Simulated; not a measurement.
**Single-point calculation, with input and output: ZrSiO4**

The run: single-point calculation of ZrSiO4 (I4₁/amd, 12 atoms in the cell). Method and program: DFT PBEsol, scalar-relativistic, plane waves, PAW, PAW set soft_1, no spin polarisation.

The structure derives from an entry of the Crystallography Open Database. Figures and captions count atoms from 1; the log counts them from 0 in places.

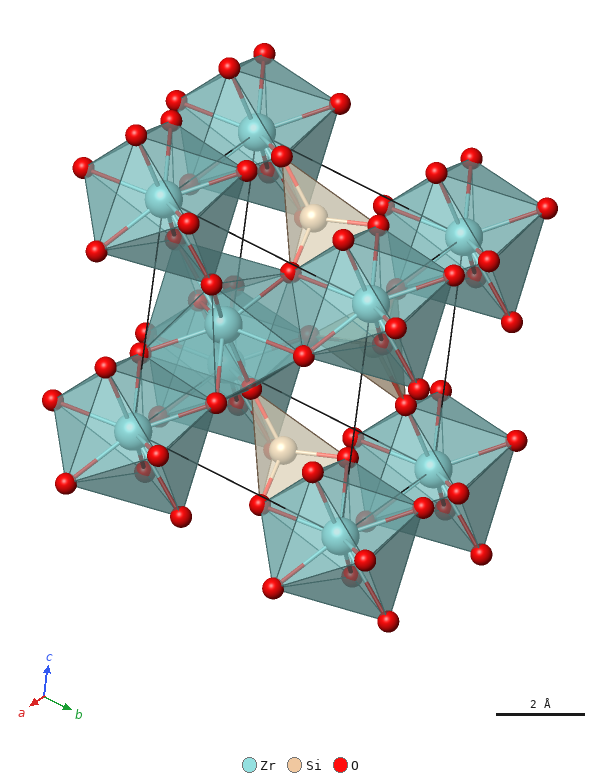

Figure 1. The structure (polyhedral view of the cell of the calculation, seen slightly off an axis; polyhedra are completed across the faces of the cell).

### Results in brief

- outcome: converged
- space group (tolerance 0.01 Å): I4₁/amd (141)
- electrons treated: 80
- free energy: −14003.9367 eV
- Fermi energy: 11.915 eV
- gap on the k-point mesh: 5.08 eV
- pressure: 25.62 GPa
- largest force (length of the vector): 0.468 eV/Å
- hardware: 4 threads of Arm Neoverse N1, 98 GiB of memory available, shared host
- wall time: 11 s (CPU time 43 s)
- peak memory: 0.61 GiB

Warnings of the run: the PAW datasets were made with another functional.

### Input
```yaml
crystal:
  lattice:
    - [-3.1102653827, 3.1102653827, 3.0772965696]
    - [3.1102653827, -3.1102653827, 3.0772965696]
    - [3.1102653827, 3.1102653827, -3.0772965696]
  atoms:
    - { symbol: Zr, position: [0.75, 0.25, 0.5] }
    - { symbol: Zr, position: [0.0, 0.0, 0.0] }
    - { symbol: Si, position: [0.25, 0.75, 0.5] }
    - { symbol: Si, position: [0.5, 0.5, 0.0] }
    - { symbol: O, position: [0.1345817308, 0.3189709775, 0.8156107533] }
    - { symbol: O, position: [0.0689709775, 0.7533602242, 0.6843892467] }
    - { symbol: O, position: [0.5033602242, 0.3189709775, 0.1843892467] }
    - { symbol: O, position: [0.0689709775, 0.3845817308, 0.3156107533] }
    - { symbol: O, position: [0.6154182692, 0.9310290225, 0.6843892467] }
    - { symbol: O, position: [0.6810290225, 0.8654182692, 0.1843892467] }
    - { symbol: O, position: [0.2466397758, 0.9310290225, 0.3156107533] }
    - { symbol: O, position: [0.6810290225, 0.4966397758, 0.8156107533] }
basis:
  ecutwfc: 520.0
kpoints:
  mp_grid: { grid: [6, 6, 6] }
hamiltonian:
  xc: pbesol
  pseudopotentials: { kind: paw, paw: { folder: soft_1 } }
scf:
  occupations: { method: gaussian, width: 0.05 }
output:
  forces: true
  stress: true
  eigenvalues: true
  write_density: true
  write_potential: true
  elf: true
  volumetric_format: npy
```

Command:
```bash
dft run input.yaml --threads 4 --pin off --max-ram 8192MiB --backend cpu --events-out ev --progress --plain --runs-dir out
```

### What the program printed
```
Warning: [file] the record states the generating functional pbe (its physics header spells it `PBE`), which answers neither for hamiltonian.xc's functional nor for the pbesol family's — results may be inconsistent (PPs are generated against a specific XC)
Warning: [file] the record states the generating functional pbe (its physics header spells it `PBE`), which answers neither for hamiltonian.xc's functional nor for the pbesol family's — results may be inconsistent (PPs are generated against a specific XC)
Warning: [file] the record states the generating functional pbe (its physics header spells it `PBE`), which answers neither for hamiltonian.xc's functional nor for the pbesol family's — results may be inconsistent (PPs are generated against a specific XC)
Engine: dft, aarch64-unknown-linux-gnu
Pseudopotentials: kind: paw
Pseudopotential: Zr, paw, valence charge 12, recommended cutoff 420 eV (normal), [file]
Pseudopotential: Si, paw, valence charge 4, recommended cutoff 420 eV (normal), [file]
Pseudopotential: O, paw, valence charge 6, recommended cutoff 420 eV (normal), [file]
Functional definition: PBEsol
  exchange = pbesol_x
  correlation = pbesol_c
Crystal: 12 atoms, lattice volume = 119.076 Å³
Basis set: ecut = 520 eV, 3143 PW (Γ), exchange–correlation on 80×80×80 points (8 copies of the dense FFT grid, shifted against one another)
Bands: 52, of which v1, the nominal top of the filled ones, is band 40 counted from 1 (39 counted from 0)
Symmetry: 16 space group operations
Space group: I41/amd (ITA 141), of the structure as read, at distance tolerance 4.9e-5 Å
k-points: 30 of 216
Non-local potential: Zr, projectors of the file, l = 0: 3, l = 1: 2, l = 2: 2, l = 3: 1
Non-local potential: Si, projectors of the file, l = 0: 2, l = 1: 2, l = 2: 1
Non-local potential: O, projectors of the file, l = 0: 2, l = 1: 2, l = 2: 1
PAW form: soft (Blöchl's): semilocal exchange-correlation on the pseudo side does not see the compensation charge
PAW frozen core: Zr, regenerated for the run's functional, and the local potential with it (the file was generated under x = pbe(κ = 0.804, μ = 0.2195149727645171), c = pbe(β = 0.06672455060314922))
PAW frozen core: Si, regenerated for the run's functional, and the local potential with it (the file was generated under x = pbe(κ = 0.804, μ = 0.2195149727645171), c = pbe(β = 0.06672455060314922))
PAW frozen core: O, regenerated for the run's functional, and the local potential with it (the file was generated under x = pbe(κ = 0.804, μ = 0.2195149727645171), c = pbe(β = 0.06672455060314922))
PAW one-centre angular grid: Zr, 590 points (default); XC on 64 Gauss nodes
PAW one-centre angular grid: Si, 110 points (default); XC on 64 Gauss nodes
PAW one-centre angular grid: O, 110 points (default); XC on 64 Gauss nodes
Initial density: superposition of atomic densities (chi_scale 0.1, normalization cell, long waves kept (reshape's long-wave potential 0.02 eV rms))
Initial wavefunctions: pseudopotential atomic-orbital guess
Functional: x = pbesol(κ = 0.804, μ = 0.12345679012345678), c = pbesol(β = 0.046)
SCF iter   1: F=—  HF=-14007.916862 eV  |F-HF|=—  |Δ(HF+E_count)|=         —  Δρ=9.62e-2  dr2=1.37e1  ethr=3.10e-3  ⟨swp⟩=6.2  Hψ=6537  notcnv=0  defer=3
preconditioner: auto → Resta (q_TF=auto, 2.553 Å⁻¹)  ε∞=4.1  [insulator: Δε(μ)=4.928 eV  Ē_g=16.986 eV  σ=0.050 eV  W_gap=1.00  n_scr=42 (ndim 8)  ℏωp=29.7 eV  f_vac=0.000  D(μ)=0.00/eV (n_scr^D=0)  ε∞_Penn≈4.1]
SCF iter   2: F=—  HF=-14004.578036 eV  |F-HF|=—  |Δ(HF+E_count)|=    3.34e0  Δρ=4.30e-2  dr2=2.57e0  ethr=3.10e-3  ⟨swp⟩=3.0  Hψ=3185  notcnv=0  defer=109
SCF iter   3: F=—  HF=-14003.983323 eV  |F-HF|=—  |Δ(HF+E_count)|=   5.95e-1  Δρ=1.59e-2  dr2=3.18e-1  ethr=3.10e-3  ⟨swp⟩=3.1  Hψ=2753  notcnv=0  defer=107
SCF iter   4: F=—  HF=-14003.932372 eV  |F-HF|=—  |Δ(HF+E_count)|=   5.10e-2  Δρ=5.19e-3  dr2=2.47e-2  ethr=3.98e-4  ⟨swp⟩=2.2  Hψ=2572  notcnv=0  defer=105
SCF iter   5: F=—  HF=-14003.936230 eV  |F-HF|=—  |Δ(HF+E_count)|=   3.86e-3  Δρ=7.83e-4  dr2=9.17e-4  ethr=3.09e-5  ⟨swp⟩=2.1  Hψ=2522  notcnv=0  defer=104
SCF iter   6: F=—  HF=-14003.936680 eV  |F-HF|=—  |Δ(HF+E_count)|=   4.50e-4  Δρ=1.88e-4  dr2=4.88e-5  ethr=1.15e-6  ⟨swp⟩=2.0  Hψ=2384  notcnv=0  defer=104
SCF iter   7: F=—  HF=-14003.936701 eV  |F-HF|=—  |Δ(HF+E_count)|=   2.18e-5  Δρ=3.00e-5  dr2=9.57e-7  ethr=6.10e-8  ⟨swp⟩=2.0  Hψ=2175  notcnv=0  defer=104
SCF iter   8: F=-14003.936702 eV  HF=-14003.936702 eV  |F-HF|=1.18e-8  |Δ(HF+E_count)|=   4.89e-7  Δρ=5.26e-6  dr2=2.87e-8  ethr=1.25e-10  ⟨swp⟩=17.4  Hψ=13022  notcnv=0
SCF 1 converged in 8 iterations: F = -14003.936702 eV  dr2 = 2.87e-8
  greatest PAW one-centre occupation: 0.996 electrons in one spin orbital (limit 2), on the Zr atom at site 1 (counted from 0), in its partial waves of l = 0
```

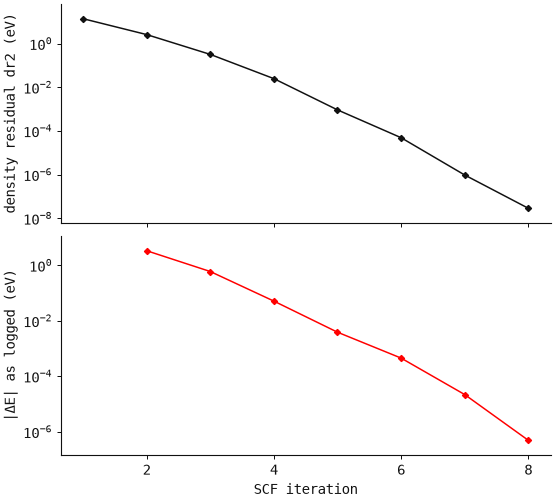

Figure 2. Convergence of the self-consistent field: density residual dr2 and size of the energy change against the SCF iteration. The residual falls at every step.

```
SCF converged after 8 iterations
Free energy (F): -14003.936702 eV
Harris-Foulkes:  -14003.936702 eV  (|F-HF|=1.18e-8)
Internal energy: -14003.936702 eV  (E = F + TS)
E sigma→0 (E₀):  -14003.936702 eV
Fermi energy:    11.914743 eV
--- Per-component energies (eV) ---
  E_band       = -168.671172
  E_kinetic    = 2110.778795
  E_local      = -4000.992064  (includes V_loc(G=0)·N_el)
  E_nonlocal   = 618.532353
  E_hartree    = 1428.657942
  E_xc         = -998.865559
  E_vxc        = -1204.707318  (∫ρ·V_xc dr)
  E_paw        = -8078.217406  (= ΣΔE_a)
  E_vpaw       = -549.595576  (= ΣTr[D̂ρ^β])
  E_aug_tail   = 0.001737  (compensation charges beyond the density's cutoff)
  E_ewald      = -5084.509366
  E_core_change = 0.676867  (= ΣΔE_core)
  E_smearing   = -0.000000  (= −TS)
  E_closure    = -0.000000  (closes the sum)
  Σ components = -14003.936702   (vs F -14003.936702, Δ=0.00e0)
--- Forces (eV/Å), atoms counted from 1 ---
  atom   1  Zr     0.00000000    -0.00000000     0.00000000
  atom   2  Zr    -0.00000000     0.00000000     0.00000000
  atom   3  Si     0.00000000     0.00000000     0.00000000
  atom   4  Si     0.00000000    -0.00000000     0.00000000
  atom   5  O      0.00000000    -0.46356432     0.06603769
  atom   6  O      0.46356432    -0.00000000     0.06603769
  atom   7  O      0.00000000     0.46356432     0.06603769
  atom   8  O     -0.46356432     0.00000000     0.06603769
  atom   9  O     -0.00000000     0.46356432    -0.06603769
  atom  10  O      0.46356432     0.00000000    -0.06603769
  atom  11  O     -0.00000000    -0.46356432    -0.06603769
  atom  12  O     -0.46356432     0.00000000    -0.06603769
  max |Σ_I F_I| component: 1.67e-16 eV/Å
--- Stress (GPa, compression-positive) ---
       33.868424       0.000000       0.000000
        0.000000      33.868424      -0.000000
        0.000000       0.000000       9.137582
  P = ⅓ Tr σ = 25.6248 GPa (256.248 kbar)
--- Band table (eV; the first three rows and the last of 30) ---
  k-point 0: bands = ["-37.4463", "-37.3917", "-16.1648", "-16.1648", "-15.7769", "-15.7398", "-15.7398", "-15.6863", "-10.1008", "-9.0604", "-8.2631", "-8.0206", "-7.2750", "-7.2750", "-6.8314", "-6.8314", "1.6257", "3.0133", "3.1765", "3.5759", "3.5759", "4.1414", "4.6013", "4.6137", "5.8695", "6.2114", "6.3137", "6.3137", "7.1462", "7.1462", "7.3458", "7.3458", "8.2585", "8.2585", "8.2940", "8.4282", "8.6728", "9.0797", "9.0797", "9.2480", "15.2564", "15.2905", "15.4246", "15.4246", "15.6675", "16.0446", "16.1385", "16.1385", "17.0587", "18.2461", "18.5749", "19.2825"]
  k-point 1: bands = ["-37.4427", "-37.3953", "-16.1660", "-16.1432", "-15.8522", "-15.7779", "-15.7406", "-15.6076", "-9.9482", "-9.0328", "-8.1731", "-7.9861", "-7.3793", "-7.3440", "-7.0130", "-6.9337", "1.8975", "3.2519", "3.3567", "3.5051", "3.5222", "4.5568", "4.7980", "4.9169", "5.4159", "5.7785", "6.1716", "6.6612", "6.8851", "6.9726", "7.3397", "7.4513", "8.1169", "8.2537", "8.3161", "8.4485", "8.5281", "8.7953", "8.9123", "9.1065", "14.8974", "15.0859", "15.2412", "15.3228", "16.0317", "16.1165", "16.2637", "16.4310", "17.1241", "18.5969", "18.6826", "19.2960"]
  k-point 2: bands = ["-37.4327", "-37.4053", "-16.1498", "-16.0805", "-15.9864", "-15.8727", "-15.6612", "-15.5663", "-9.5563", "-8.9968", "-7.9244", "-7.8828", "-7.6000", "-7.5143", "-7.4233", "-7.2074", "2.5837", "3.5171", "3.6438", "3.7883", "3.8814", "4.7847", "5.0247", "5.2361", "5.2659", "5.3950", "5.7337", "6.3071", "6.8560", "6.9546", "7.0094", "7.7278", "7.9255", "8.0672", "8.1180", "8.2590", "8.3402", "8.3579", "8.6617", "8.7975", "14.4800", "14.7595", "15.2211", "15.2642", "15.7762", "16.0380", "16.7067", "17.2392", "17.4633", "18.7899", "18.8883", "19.3581"]
  k-point 29: bands = ["-37.4189", "-37.4189", "-16.2076", "-16.2076", "-15.7405", "-15.7405", "-15.7051", "-15.7051", "-9.5238", "-9.5238", "-8.2141", "-8.2141", "-7.1219", "-7.1219", "-6.9940", "-6.9940", "2.0638", "2.0638", "3.9194", "3.9194", "4.2675", "4.2675", "5.2951", "5.2951", "6.1678", "6.1678", "6.3633", "6.3633", "6.8811", "6.8811", "7.1032", "7.1032", "7.6822", "7.6822", "7.7865", "7.7865", "7.9855", "7.9855", "8.9400", "8.9400", "15.6742", "15.6742", "15.9897", "15.9897", "16.1691", "16.1691", "16.3270", "16.3270", "17.6875", "17.6875", "18.8451", "18.8451"]
```

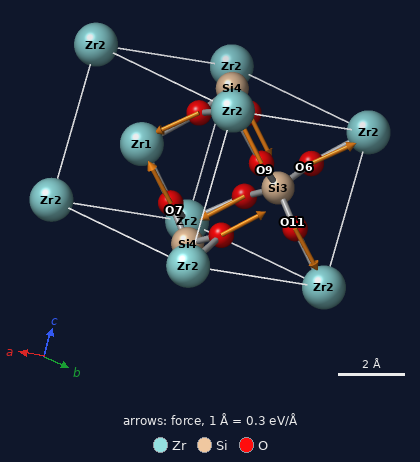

Figure 3. Forces on the atoms as orange arrows (ball-and-stick view of the cell of the calculation, seen at an oblique angle; atoms are numbered from 1 in the order of the input). The largest act on all 8 O atoms (0.47 eV/Å). The geometry is not a stationary point of this energy.

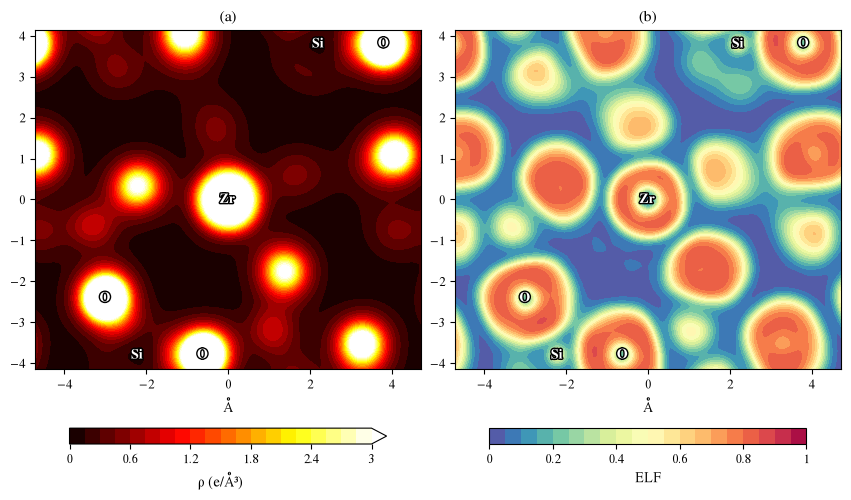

Figure 4. (a) valence electron density; (b) ELF on the (111) plane of the conventional cell. Si–O (1.60 Å): ρ is about 1.3 e/Å³ halfway; the ELF peaks at about 0.85 between the atoms, which marks a shared but strongly polarised pair. Away from the nuclei the density in this plane falls to 0.04 e/Å³ at its lowest. The strong features right at Zr lie inside the PAW spheres (semicore, d or f shells) and say nothing about bonding. In a PAW calculation such maps are meaningful between the atoms, not at the nuclei.

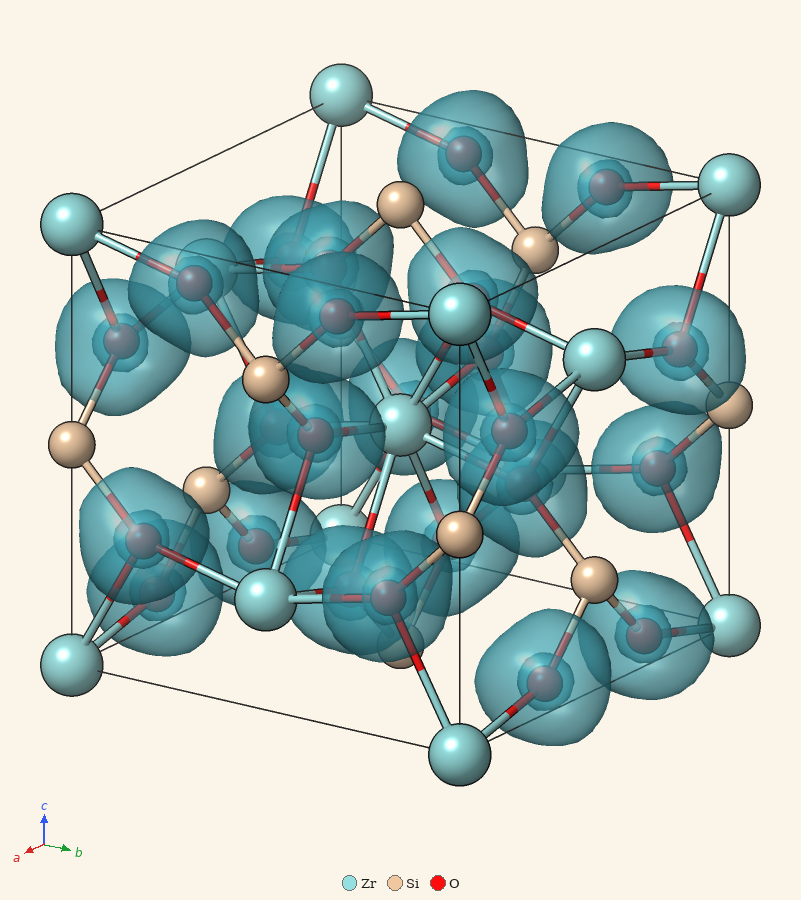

Figure 5. Isosurface of the electron localisation function at 0.7 (cyan), seen at an oblique angle. Core shells and regions of very low density are left out. Sticks mark near contacts. The outline is the cell set on symmetry axes. Values along the shortest contacts: Zr–O (2.01 Å): the ELF peaks at about 0.85 in the valence shell of O, 0.6 Å from its nucleus, and drops to about 0.25 between the two atoms.
